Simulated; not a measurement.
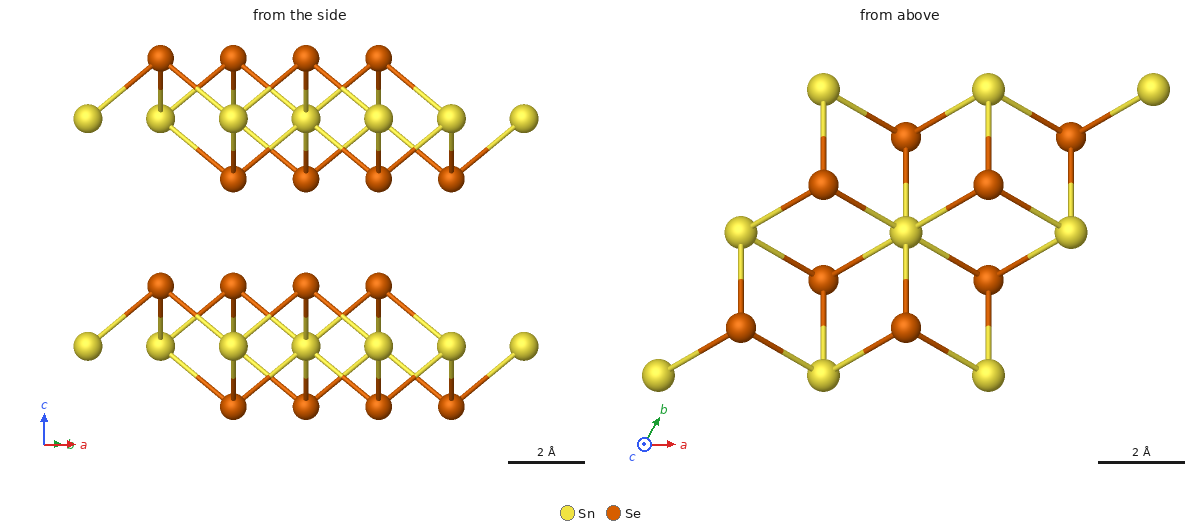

A ball-and-stick picture of a periodic slab, seen from the side and from above. The surface normal points up in side views; the vacuum is left out. 2×2 cells are drawn in the plane, with atoms at the edges repeated.

The cell holds 2 Sn, 4 Se.

Name the terminations.

Answer. The top face ends in Se, the bottom face in Se. The two faces are alike.

How far does the slab extend along the normal?

Answer. About 9 Å from the lowest to the highest atom.

How are the atomic planes stacked?

Answer. Six planes: Se / Sn / Se / Se / Sn / Se.

The cell started as a structure as deposited in the Crystallography Open Database. The crystal was then opened or pressed together across a cut. A calculation with the program used it as input.

Cost: the PBE+D3(BJ) single point behind this (6 atoms in its input) took 21 s of wall time on 2 threads of Intel Xeon Platinum 8259CL (Skylake/Cascade Lake), with a peak memory of 0.73 GiB. The host was shared, so the time is rough. The program was a development build.
